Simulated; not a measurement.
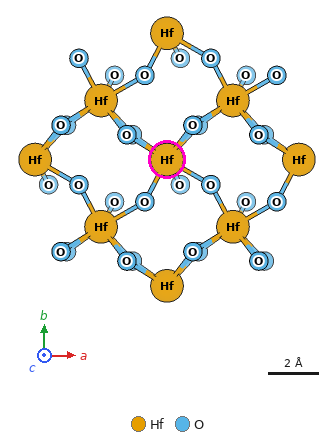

Perfect HfO2. The picture is a ball-and-stick view of the atoms within 6.0 Å of one point, in a slice 4.2 Å thick across the line of sight, seen along the c axis.

Theory: DFT PBE, scalar-relativistic, plane waves, PAW. Settings: plane-wave cutoff 420 eV; k-point mesh 2 × 2 × 2; occupations gaussian; smearing width 0.01 eV; mesh shifted by (0.5, 0.5, 0.5); no spin polarisation. The cell is small and the k-mesh coarse, so the numbers are rough. The axes drawn are those of the host's conventional cell.

A hafnium atom is replaced by silicon at the ringed place, in charge state 0. The supercell has 48 sites, and the atoms are relaxed at the host's cell.

Q: How do the neighbours respond?

A: In the host the Hf atom has 7 O at 2.04 to 2.28 Å; the Si atom ends with 5 O at 1.73 to 1.92 Å. Of the host's atoms, an oxygen atom moves furthest from its site, by 0.62 Å. The Si atom itself moves about 0.25 Å from where it was put, the exact value depending on how a shift of the host is counted. Relaxing the atoms from the host's sites lowers the energy by 2.61 eV. At a tolerance of 0.02 Å the relaxed supercell has space group P1.

The relaxed defect, seen from the same direction:

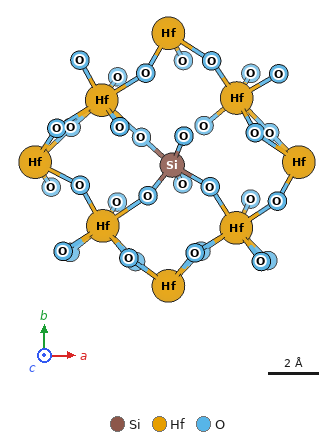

Wall-clock times with 48 atoms in the input, where recorded: PBE single point, 50 s on 4 threads of Arm Neoverse V2; PBE relaxation, 6.4 min on 4 threads of AMD EPYC 7B13 (Zen 3). The times give a sense of scale, and aren't a controlled comparison. The machines were shared, and the program was a development build.
